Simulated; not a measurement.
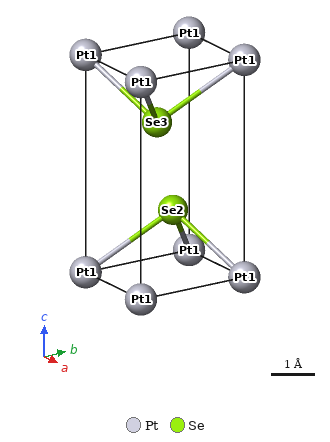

Figure 1. The structure (ball-and-stick view of the cell of the calculation, seen slightly off an axis; atoms are numbered from 1 in the order of the input). Near neighbours in the crystal (not all of them lie inside the picture): Pt has 6 Se at 2.55 Å; Se has 3 Pt at 2.55 Å.

## What a change does: single-point calculation on PtSe2

System: PtSe2 (P-3m1, 3 atoms in the cell).
Method of the first run: DFT PBEsol, scalar-relativistic, plane waves, PAW, no spin polarisation.

The structure derives from an entry of the Crystallography Open Database. Text and figures count atoms from 1; the logs count them from 0 in places.

### Input, the first run
```yaml
crystal:
  lattice:
    - [3.7607249071, 0.0, 0.0]
    - [-1.8803624535, 3.2568833062, 0.0]
    - [0.0, 0.0, 5.1551089287]
  atoms:
    - { symbol: Pt, position: [0.0, 0.0, 0.0] }
    - { symbol: Se, position: [0.3333333333, 0.6666666667, 0.2606754608] }
    - { symbol: Se, position: [0.6666666667, 0.3333333333, 0.7393245392] }
basis:
  ecutwfc: 420
kpoints:
  mp_grid: { grid: [12, 12, 10] }
hamiltonian:
  xc: pbesol
scf:
  occupations: { method: gaussian, width: 0.15 }
output:
  forces: true
  stress: true
  eigenvalues: true
```

Launched with:
```bash
dft run input.yaml --threads 1 --pin off --max-ram 2560MiB --backend cpu --events-out ev --progress --plain --runs-dir out
```

Hardware: 1 thread of Arm Neoverse V2, 112 GiB of memory available, shared host.

### Output, shortened to warnings, some set-up lines, iterations and results (the first run)
```
Basis set: ecut = 420 eV, 1265 PW (Γ), exchange–correlation on 54×54×72 points (8 copies of the dense FFT grid, shifted against one another)
Symmetry: 12 space group operations
k-points: 162 of 1440
Initial density: superposition of atomic densities (neutral atoms: chi_scale 0, normalization atom), corrected by the library's trained network
[...]
SCF iter   1: F=—  HF=-23233.400329 eV  |F-HF|=—  |Δ(HF+E_count)|=         —  Δρ=3.30e-3  dr2=7.06e-3  ethr=1.77e-3  ⟨swp⟩=5.1  Hψ=18209  notcnv=0
SCF iter   2: F=—  HF=-23233.402132 eV  |F-HF|=—  |Δ(HF+E_count)|=   1.80e-3  Δρ=2.55e-3  dr2=4.91e-3  ethr=1.41e-5  ⟨swp⟩=2.0  Hψ=10048  notcnv=0
SCF iter   3: F=—  HF=-23233.400499 eV  |F-HF|=—  |Δ(HF+E_count)|=   1.63e-3  Δρ=2.81e-4  dr2=3.48e-5  ethr=9.81e-6  ⟨swp⟩=2.0  Hψ=8644  notcnv=0
SCF iter   4: F=—  HF=-23233.400511 eV  |F-HF|=—  |Δ(HF+E_count)|=   1.13e-5  Δρ=8.25e-5  dr2=1.34e-5  ethr=6.96e-8  ⟨swp⟩=3.0  Hψ=9000  notcnv=0
SCF iter   5: F=—  HF=-23233.400507 eV  |F-HF|=—  |Δ(HF+E_count)|=   3.39e-6  Δρ=1.73e-5  dr2=1.18e-7  ethr=2.67e-8  ⟨swp⟩=2.0  Hψ=6216  notcnv=0
SCF iter   6: F=-23233.400507 eV  HF=-23233.400507 eV  |F-HF|=5.20e-9  |Δ(HF+E_count)|=   9.06e-8  Δρ=3.47e-6  dr2=4.56e-9  ethr=2.00e-10  ⟨swp⟩=6.2  Hψ=18894  notcnv=0
SCF 1 converged in 6 iterations: F = -23233.400507 eV  dr2 = 4.56e-9
SCF converged after 6 iterations
Free energy (F): -23233.400507 eV
Harris-Foulkes:  -23233.400507 eV  (|F-HF|=5.20e-9)
Internal energy: -23233.392597 eV  (E = F + TS)
E sigma→0 (E₀):  -23233.396552 eV
Entropy (-TS):   -0.007910 eV (-2.637 meV/atom)
Fermi energy:    12.288529 eV
--- Per-component energies (eV) ---
  E_band       = -995.282202
  E_kinetic    = 871.242161
  E_local      = -6793.479036  (includes V_loc(G=0)·N_el)
  E_nonlocal   = -980.451886
  E_hartree    = 3131.635001
  E_xc         = -465.702608
  E_vxc        = -496.939707  (∫ρ·V_xc dr)
  E_paw        = -13053.705699  (= ΣΔE_a)
  E_vpaw       = 141.075181  (= ΣTr[D̂ρ^β])
  E_aug_tail   = -0.001008  (compensation charges beyond the density's cutoff)
  E_ewald      = -5945.233404
  E_core_change = 2.303882  (= ΣΔE_core)
  E_smearing   = -0.007910  (= −TS)
  E_closure    = 0.000000  (closes the sum)
  Σ components = -23233.400507   (vs F -23233.400507, Δ=0.00e0)
--- Forces (eV/Å), atoms counted from 1 ---
  atom   1  Pt    -0.00000000     0.00000000     0.00000000
  atom   2  Se    -0.00000000     0.00000000    -0.71331998
  atom   3  Se     0.00000000    -0.00000000     0.71331998
  max |Σ_I F_I| component: 1.16e-18 eV/Å
--- Stress (GPa, compression-positive) ---
       -4.816105       0.000000      -0.000000
       -0.000000      -4.816105       0.000000
        0.000000       0.000000      -6.281027
  P = ⅓ Tr σ = -5.3044 GPa (-53.044 kbar)
```

For the second run the input was changed thus:
```diff
+  xc_grid: 4
+  hubbard: { sites: [{ species: Pt, l: d, u_eff: 3.0 }], double_counting: fll }
```

Predict how the results change.

The total energies belong to different models, so their difference says nothing on which is more stable or more accurate. The pressure goes from −5.30 to −5.08 GPa. The largest force goes from 0.713 to 0.620 eV/Å. The SCF takes 8 iterations against 6. On the same kind of shared host the second run took about 1.6 times as long. The two runs start from different initial densities, which also moves the count.

### Output, shortened to warnings, some set-up lines, iterations and results (the second run)
```
Basis set: ecut = 420 eV, 1265 PW (Γ), exchange–correlation on 108×108×144 points (64 copies of the dense FFT grid, shifted against one another)
Symmetry: 12 space group operations
k-points: 162 of 1440
Initial density: superposition of atomic densities (chi_scale 0.1, normalization cell, long waves of neutral atoms under a Hubbard term (reshape's long-wave potential 0.01 eV rms, cloud 2.56 Å wide))
[...]
SCF iter   1: F=—  HF=-23232.042241 eV  |F-HF|=—  |Δ(HF+E_count)|=         —  Δρ=4.06e-2  dr2=8.04e-1  ethr=1.59e-3  ⟨swp⟩=1.0  Hψ=23786  notcnv=0
SCF iter   2: F=—  HF=-23232.069098 eV  |F-HF|=—  |Δ(HF+E_count)|=   2.69e-2  Δρ=1.65e-2  dr2=2.25e-1  ethr=1.59e-3  ⟨swp⟩=2.5  Hψ=7382  notcnv=0
SCF iter   3: F=—  HF=-23232.050342 eV  |F-HF|=—  |Δ(HF+E_count)|=   1.88e-2  Δρ=1.01e-2  dr2=1.05e-1  ethr=4.51e-4  ⟨swp⟩=2.0  Hψ=10275  notcnv=0  defer=99
SCF iter   4: F=—  HF=-23232.025809 eV  |F-HF|=—  |Δ(HF+E_count)|=   2.45e-2  Δρ=1.67e-3  dr2=3.21e-3  ethr=2.10e-4  ⟨swp⟩=3.0  Hψ=8948  notcnv=0  defer=99
SCF iter   5: F=—  HF=-23232.025151 eV  |F-HF|=—  |Δ(HF+E_count)|=   6.58e-4  Δρ=5.61e-4  dr2=3.40e-4  ethr=6.43e-6  ⟨swp⟩=3.0  Hψ=8244  notcnv=0  defer=99
SCF iter   6: F=—  HF=-23232.025108 eV  |F-HF|=—  |Δ(HF+E_count)|=   4.37e-5  Δρ=8.58e-5  dr2=5.87e-6  ethr=6.81e-7  ⟨swp⟩=2.0  Hψ=5636  notcnv=0  defer=99
SCF iter   7: F=—  HF=-23232.025097 eV  |F-HF|=—  |Δ(HF+E_count)|=   1.09e-5  Δρ=1.91e-5  dr2=1.08e-7  ethr=1.17e-8  ⟨swp⟩=2.0  Hψ=8200  notcnv=0  defer=99
SCF iter   8: F=-23232.025097 eV  HF=-23232.025097 eV  |F-HF|=1.07e-9  |Δ(HF+E_count)|=   3.90e-8  Δρ=2.67e-6  dr2=2.79e-9  ethr=2.00e-10  ⟨swp⟩=7.1  Hψ=20186  notcnv=0
SCF 1 converged in 8 iterations: F = -23232.025097 eV  dr2 = 2.79e-9
SCF converged after 8 iterations
Free energy (F): -23232.025097 eV
Harris-Foulkes:  -23232.025097 eV  (|F-HF|=1.07e-9)
Internal energy: -23232.016216 eV  (E = F + TS)
E sigma→0 (E₀):  -23232.020656 eV
Entropy (-TS):   -0.008880 eV (-2.960 meV/atom)
Fermi energy:    12.140072 eV
--- Per-component energies (eV) ---
  E_band       = -1002.382874
  E_kinetic    = 872.522506
  E_local      = -6798.599237  (includes V_loc(G=0)·N_el)
  E_nonlocal   = -979.625206
  E_hartree    = 3135.276158
  E_xc         = -465.749388
  E_vxc        = -497.006121  (∫ρ·V_xc dr)
  E_hubbard    = 1.333559  (on-site DFT+U / exact-exchange correction)
  E_vhub       = -10.564170  (the Hubbard potential's part of the band-sum identity)
  E_paw        = -13054.244080  (= ΣΔE_a)
  E_vpaw       = 140.333560  (= ΣTr[D̂ρ^β])
  E_aug_tail   = -0.001007  (compensation charges beyond the density's cutoff)
  E_ewald      = -5945.233404
  E_core_change = 2.303882  (= ΣΔE_core)
  E_smearing   = -0.008880  (= −TS)
  E_closure    = -0.000000  (closes the sum)
  Σ components = -23232.025097   (vs F -23232.025097, Δ=0.00e0)
--- Forces (eV/Å), atoms counted from 1 ---
  atom   1  Pt    -0.00000000     0.00000000     0.00000000
  atom   2  Se    -0.00000000     0.00000000    -0.61992387
  atom   3  Se     0.00000000    -0.00000000     0.61992387
  max |Σ_I F_I| component: 2.31e-18 eV/Å
--- Stress (GPa, compression-positive) ---
       -4.522054      -0.000000      -0.000000
       -0.000000      -4.522054       0.000000
       -0.000000       0.000000      -6.189741
  P = ⅓ Tr σ = -5.0779 GPa (-50.779 kbar)
Occupation matrices written to [file]
```

### The two runs side by side

| quantity | the first run | the second run |
| --- | --- | --- |
| outcome | converged | converged |
| free energy per atom (eV) | −7744.4668 | −7744.0084 |
| energy per atom, smearing taken to zero (eV) | −7744.4655 | −7744.0069 |
| gap on the mesh (eV) | 0.00 | 0.00 |
| pressure (GPa) | −5.30 | −5.08 |
| largest force (eV/Å) | 0.713 | 0.620 |
| SCF iterations | 6 | 8 |
| irreducible k-points | 162 | 162 |
| plane waves at Γ | 1265 | 1265 |
| wall time (shared host) | 13 s | 20 s |

For both runs: Spin–orbit coupling is left out, which matters for Pt. For the first run: The cell is under a tension of 5.3 GPa at this level, so it is not at its volume of zero pressure. For the second run: The cell is under a tension of 5.1 GPa at this level, so it is not at its volume of zero pressure.
